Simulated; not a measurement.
# LiPd (P-6m2): convergence with k mesh

Aim: find how far k mesh must go before the results for LiPd settle, at PBE. This setting moves, with any that are tied to it; all else stays.

All numbers are computed with an electronic-structure code; they aren't measurements. Logs are shortened: lines on timing, memory, paths and dates and some standing lists are left out, and cuts for length are marked.

### Step 1. The crystal as given

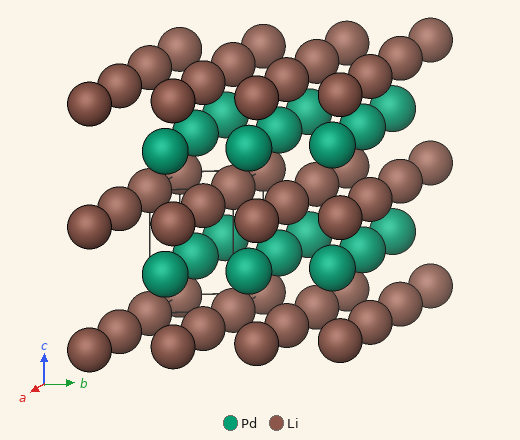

The structure, seen slightly off an axis (palladium teal, lithium brown).

### Step 2. With k mesh 2 × 2 × 1

Input file input.yaml:

```yaml
crystal:
  lattice:
    - [2.7673, 0.0, 0.0]
    - [-1.38365, 2.3965520999, 0.0]
    - [0.0, 0.0, 4.1306]
  atoms:
    - { symbol: Pd, position: [0.3333333333, 0.6666666667, 0.5] }
    - { symbol: Li, position: [0.0, 0.0, 0.0] }
kpoints:
  mp_grid: { grid: [2, 2, 1] }
scf:
  occupations: { method: fermi_dirac, width: 0.05 }
hamiltonian:
  xc: pbe
  pseudopotentials: { kind: all_electron, lapw: { basis_error: 0.001 } }
output:
  forces: true
  stress: true
  eigenvalues: true
```

Potentials or basis: all-electron LAPW, scalar-relativistic.

Command:

```console
> dft run input.yaml --threads 1 --pin off --max-ram 3072MiB --backend cpu --events-out ev --progress --plain --runs-dir out
```

It took 4.8 s on 1 thread of Intel Xeon at 2.50GHz (Skylake/Cascade Lake), shared host; peak memory 0.25 GiB.

Results:

```yaml
Free_energy: -137510.5785 eV
Pressure: 18.0 GPa
Band_gap_on_the_k_mesh: none (metal or under the smearing width)
```

### Step 3. With k mesh 4 × 4 × 2

input.yaml, as its differences from that of step 2:

```diff
@@ -9,3 +9,3 @@
 kpoints:
-  mp_grid: { grid: [2, 2, 1] }
+  mp_grid: { grid: [4, 4, 2] }
 scf:
```

Potentials or basis: all-electron LAPW, scalar-relativistic.

Command:

```console
> dft run input.yaml --threads 1 --pin off --max-ram 3072MiB --backend cpu --events-out ev --progress --plain --runs-dir out
```

Run time: 8.1 s. Hardware: 1 thread of Intel Xeon at 2.50GHz (Skylake/Cascade Lake), shared host; peak memory 0.26 GiB.

What came out:

- Free energy: -137512.2272 eV
- Pressure: 4.0 GPa
- Band gap on the k mesh: none (metal or under the smearing width)

### Step 4. With k mesh 6 × 6 × 4

input.yaml, as its differences from that of step 3:

```diff
@@ -9,3 +9,3 @@
 kpoints:
-  mp_grid: { grid: [4, 4, 2] }
+  mp_grid: { grid: [6, 6, 4] }
 scf:
```

Command:

```console
> dft run input.yaml --threads 1 --pin off --max-ram 3072MiB --backend cpu --events-out ev --progress --plain --runs-dir out
```

Wall time 17 s (1 thread of Intel Xeon at 2.50GHz (Skylake/Cascade Lake), shared host); peak memory 0.28 GiB.

Results:

```yaml
Free_energy: -137512.2908 eV
Pressure: 2.1 GPa
Band_gap_on_the_k_mesh: none (metal or under the smearing width)
```

### Step 5. With k mesh 7 × 7 × 5

input.yaml, as its differences from that of step 4:

```diff
@@ -9,3 +9,3 @@
 kpoints:
-  mp_grid: { grid: [6, 6, 4] }
+  mp_grid: { grid: [7, 7, 5] }
 scf:
```

Command:

```console
> dft run input.yaml --threads 1 --pin off --max-ram 3072MiB --backend cpu --events-out ev --progress --plain --runs-dir out
```

Run time: 21 s. Hardware: 1 thread of Intel Xeon at 2.50GHz (Skylake/Cascade Lake), shared host; peak memory 0.28 GiB.

What came out:

* Free energy: -137512.2093 eV
* Pressure: 2.7 GPa
* Band gap on the k mesh: none (metal or under the smearing width)

### Step 6. With k mesh 9 × 9 × 6

input.yaml, as its differences from that of step 5:

```diff
@@ -9,3 +9,3 @@
 kpoints:
-  mp_grid: { grid: [7, 7, 5] }
+  mp_grid: { grid: [9, 9, 6] }
 scf:
```

Potentials or basis: all-electron LAPW, scalar-relativistic.

Command:

```console
> dft run input.yaml --threads 1 --pin off --max-ram 3072MiB --backend cpu --events-out ev --progress --plain --runs-dir out
```

Run time: 29 s. Hardware: 1 thread of Intel Xeon at 2.50GHz (Skylake/Cascade Lake), shared host; peak memory 0.31 GiB.

What came out:

| Property | Result |
| --- | --- |
| Free energy | -137512.2608 eV |
| Pressure | 2.7 GPa |
| Band gap on the k mesh | none (metal or under the smearing width) |

### Step 7. With k mesh 11 × 11 × 7

input.yaml, as its differences from that of step 6:

```diff
@@ -9,3 +9,3 @@
 kpoints:
-  mp_grid: { grid: [9, 9, 6] }
+  mp_grid: { grid: [11, 11, 7] }
 scf:
```

Command:

```console
> dft run input.yaml --threads 1 --pin off --max-ram 3072MiB --backend cpu --events-out ev --progress --plain --runs-dir out
```

Run time: 41 s. Hardware: 1 thread of Intel Xeon at 2.50GHz (Skylake/Cascade Lake), shared host; peak memory 0.34 GiB.

Results:

```yaml
Free_energy: -137512.2439 eV
Pressure: 2.6 GPa
Band_gap_on_the_k_mesh: none (metal or under the smearing width)
```

### Step 8. With k mesh 13 × 13 × 8

input.yaml, as its differences from that of step 7:

```diff
@@ -9,3 +9,3 @@
 kpoints:
-  mp_grid: { grid: [11, 11, 7] }
+  mp_grid: { grid: [13, 13, 8] }
 scf:
```

Command:

```console
> dft run input.yaml --threads 1 --pin off --max-ram 3072MiB --backend cpu --events-out ev --progress --plain --runs-dir out
```

Wall time 56 s (1 thread of Intel Xeon at 2.50GHz (Skylake/Cascade Lake), shared host); peak memory 0.39 GiB.

It converged, with:

```yaml
Free_energy: -137512.2313 eV
Pressure: 2.7 GPa
Band_gap_on_the_k_mesh: none (metal or under the smearing width)
```

### Step 9. With k mesh 16 × 16 × 10

input.yaml, as its differences from that of step 8:

```diff
@@ -9,3 +9,3 @@
 kpoints:
-  mp_grid: { grid: [13, 13, 8] }
+  mp_grid: { grid: [16, 16, 10] }
 scf:
```

Potentials or basis: all-electron LAPW, scalar-relativistic.

Command:

```console
> dft run input.yaml --threads 1 --pin off --max-ram 3072MiB --backend cpu --events-out ev --progress --plain --runs-dir out
```

Output:

```text
Warning: RAYON_NUM_THREADS=1 ignored (pool sized by the plan → 1); use --threads N
LAPW: plane waves up to 8.313 Å⁻¹, error target 1.0e-3 eV per atom; small_component_spin mean_spin; Li in spheres of 1.228 Å, 3 of its electrons in bands, Dirac shells []; Pd in spheres of 1.384 Å, 28 of its electrons in bands, Dirac shells [] (how accurate: hamiltonian.pseudopotentials.lapw.basis_error, Limitations)
Engine: dft, x86_64-unknown-linux-gnu
Pseudopotentials: kind: all_electron
Pseudopotential: Pd, LAPW, valence charge 28, lapw/all_electron/scalar/gaussian/Pd, Koelling and Harmon's equation, gaussian nucleus
Pseudopotential: Li, LAPW, valence charge 3, lapw/all_electron/scalar/gaussian/Li, Koelling and Harmon's equation, gaussian nucleus
Functional definition: PBE
  parameter kappa = 0.804
  parameter beta = 0.06672455060314922
  exchange = pbe_x(kappa = kappa, mu = beta*pi^2/3)
  correlation = pbe_c(beta = beta)
Crystal: 2 atoms, lattice volume = 27.394 Å³
Basis set: ecut = 263.2822114121177 eV, 287 PW (Γ), exchange–correlation at level 2
Bands: 20, of which v1, the nominal top of the filled ones, is band 16 counted from 1 (15 counted from 0)
Symmetry: 12 space group operations
Space group: P-6m2 (ITA 187), of the structure as read, at distance tolerance 3.0e-5 Å
k-points: 180 of 2560 (time reversal used)
Non-local potential: Pd, projectors of the file, none
Non-local potential: Li, projectors of the file, none
Initial density: superposition of atomic densities (chi_scale 0.1, normalization cell, long waves kept (reshape's long-wave potential 0.00 eV rms))
Initial wavefunctions: plane waves of lowest kinetic energy (no species holds an atomic orbital)
Functional: x = pbe(κ = 0.804, μ = 0.2195149727645171), c = pbe(β = 0.06672455060314922)
iter 1 solved again at ethr=1.50e-2 eV; its pass at ethr=1.00e-1 eV (dr2=4.66e0 eV) is discarded
SCF iter   1: F=—  HF=-137514.812042 eV  |F-HF|=—  |Δ(HF+E_count)|=         —  Δρ=8.59e-2  dr2=4.67e0  ethr=1.50e-2  ⟨swp⟩=2.0  Hψ=22899  notcnv=0
preconditioner: auto → none  [metal: Δε(μ)=0.040 eV  Ē_g=9.018 eV  σ=0.050 eV  W_gap=0.20  n_scr=8 (ndim 8)  ℏωp=23.5 eV  f_vac=0.000  D(μ)=1.08/eV (n_scr^D=8)  sad-step TF]
SCF iter   2: F=—  HF=-137514.572150 eV  |F-HF|=—  |Δ(HF+E_count)|=   2.40e-1  Δρ=3.82e-2  dr2=7.74e-1  ethr=1.50e-2  ⟨swp⟩=3.0  Hψ=10157  notcnv=0
iter 3 solved again at ethr=2.11e-4 eV; its pass at ethr=2.50e-3 eV (dr2=6.55e-2 eV) is discarded
SCF iter   3: F=—  HF=-137512.290553 eV  |F-HF|=—  |Δ(HF+E_count)|=    2.28e0  Δρ=8.46e-3  dr2=6.55e-2  ethr=2.11e-4  ⟨swp⟩=2.0  Hψ=17471  notcnv=0
SCF iter   4: F=—  HF=-137512.241251 eV  |F-HF|=—  |Δ(HF+E_count)|=         —  Δρ=4.46e-3  dr2=5.92e-3  ethr=2.11e-4  ⟨swp⟩=2.1  Hψ=10632  notcnv=0
the basis was enlarged: its passes take 220.1 KiB over the memory plan, 1 of 1 planned eigensolver slots
SCF iter   5: F=—  HF=-137512.240334 eV  |F-HF|=—  |Δ(HF+E_count)|=   9.17e-4  Δρ=5.78e-4  dr2=1.18e-4  ethr=1.91e-5  ⟨swp⟩=2.1  Hψ=10084  notcnv=0
SCF iter   6: F=—  HF=-137512.240157 eV  |F-HF|=—  |Δ(HF+E_count)|=   1.77e-4  Δρ=1.39e-4  dr2=1.12e-5  ethr=3.80e-7  ⟨swp⟩=2.7  Hψ=10009  notcnv=0
SCF iter   7: F=—  HF=-137512.240155 eV  |F-HF|=—  |Δ(HF+E_count)|=   1.85e-6  Δρ=5.31e-5  dr2=1.67e-6  ethr=3.60e-8  ⟨swp⟩=2.0  Hψ=9844  notcnv=0
SCF iter   8: F=-137512.240154 eV  HF=-137512.240154 eV  |F-HF|=1.05e-7  |Δ(HF+E_count)|=   7.32e-7  Δρ=1.01e-5  dr2=8.09e-8  ethr=5.39e-9  ⟨swp⟩=2.0  Hψ=9844  notcnv=0
SCF 1 converged in 8 iterations: F = -137512.240154 eV  dr2 = 8.09e-8
SCF converged after 8 iterations
Free energy (F): -137512.240154 eV
Harris-Foulkes:  -137512.240154 eV  (|F-HF|=1.05e-7)
Internal energy: -137512.234145 eV  (E = F + TS)
E sigma→0 (E₀):  -137512.237149 eV
Entropy (-TS):   -0.006009 eV (-3.005 meV/atom)
Fermi energy:    12.710718 eV
--- Per-component energies (eV) ---
  E_band       = -3434.753287
  E_kinetic    = 143501.588282
  E_xc         = -3974.811623
  E_electrostatic = -277039.010804  (all electrons and nuclei)
  E_smearing   = -0.006009  (= −TS)
  E_closure    = 0.000000  (closes the sum)
  E_atoms      = -137505.746714  (free atoms, spherical and without spin; not in F)
  Σ components = -137512.240154   (vs F -137512.240154, Δ=0.00e0)
  Basis errors (estimates in eV, not in F): energy 1.8e-4 per atom: plane waves 1.2e-4 (6.4e-5 summed), levels above the bands 2.8e-102, relativity 3.2e-8, radial functions 5.8e-5, core shells 4.6e-8; eigenvalues (radial functions only) 2.0e-6; not estimated: angular momenta, meshes, grids; target (lapw.basis_error) 1.0e-3; muffin-tin radii Li 1.228 Å, Pd 1.384 Å
--- Forces (eV/Å), atoms counted from 1 ---
  atom   1  Pd     0.00000000    -0.00000000     0.00000000
  atom   2  Li    -0.00000000     0.00000000     0.00000000
  max |Σ_I F_I| component: 2.31e-18 eV/Å
--- Stress (GPa, compression-positive) ---
        3.077863       0.000000      -0.000000
        0.000000       3.077863      -0.000000
       -0.000000      -0.000000       1.784526
  P = ⅓ Tr σ = 2.6468 GPa (26.468 kbar)
--- Band table (eV; the first three rows and the last of 180) ---
  k-point 0: bands = ["-311.5945", "-311.5736", "-311.5736", "-311.5679", "-311.5679", "-71.3243", "-37.0446", "-36.9077", "-36.9077", "-32.8604", "6.8368", "8.8586", "10.1963", "10.1963", "11.6826", "11.6826", "14.0158", "20.4707", "29.1880", "29.1880"]
  k-point 1: bands = ["-311.5945", "-311.5736", "-311.5736", "-311.5679", "-311.5679", "-71.3243", "-37.0451", "-36.9077", "-36.9077", "-32.8599", "6.8767", "8.9005", "10.1977", "10.1977", "11.6776", "11.6776", "13.7051", "20.8993", "29.1984", "29.1984"]
  k-point 2: bands = ["-311.5945", "-311.5736", "-311.5736", "-311.5679", "-311.5679", "-71.3242", "-37.0462", "-36.9077", "-36.9077", "-32.8586", "6.9815", "9.0387", "10.2013", "10.2013", "11.6643", "11.6643", "12.9605", "21.9944", "29.2075", "29.2075"]
  k-point 179: bands = ["-311.5945", "-311.5736", "-311.5736", "-311.5679", "-311.5679", "-71.2863", "-37.1332", "-37.0971", "-37.0020", "-32.8171", "9.3894", "9.7420", "9.8943", "10.2374", "11.1268", "15.6457", "18.3198", "18.4301", "20.2653", "20.6495"]
```

Wall time 89 s (1 thread of Intel Xeon at 2.50GHz (Skylake/Cascade Lake), shared host); peak memory 0.49 GiB.

What came out:

```
Free energy            : -137512.2402 eV
Pressure               : 2.6 GPa
Band gap on the k mesh : none (metal or under the smearing width)
```

### Step 10. Summary

```
      k mesh  energy less the tightest run, at zero smearing (meV/atom)  pressure (GPa)  SCF cycles  CPU time (s)  peak memory (GiB)
   2 × 2 × 1                                                     843.16           17.96          10           4.6               0.25
   4 × 4 × 2                                                       9.58            4.02           9           7.9               0.26
   6 × 6 × 4                                                     -25.90            2.11          11            17               0.28
   7 × 7 × 5                                                      15.21            2.71          12            20               0.28
   9 × 9 × 6                                                     -10.49            2.66           9            28               0.31
 11 × 11 × 7                                                      -1.63            2.57          10            40               0.34
 13 × 13 × 8                                                       5.30            2.69           8            55               0.39
16 × 16 × 10                                                       0.00            2.65           8            88               0.49
```

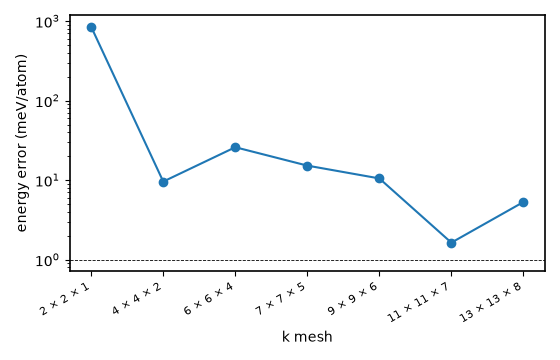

Size of the energy error against the tightest run, which is left out; errors under 0.01 meV/atom are drawn at 0.01, and the dashed line marks 1 meV/atom.

Against the tightest run, the pressure stays within 0.1 GPa from 7 × 7 × 5 on. Not settled before the last step: the energy (to 1 meV/atom). Meshes of other sizes hit other points, so gaps and Fermi surfaces needn't settle smoothly. The tightest run that finished is the yardstick and may itself not be fully converged.
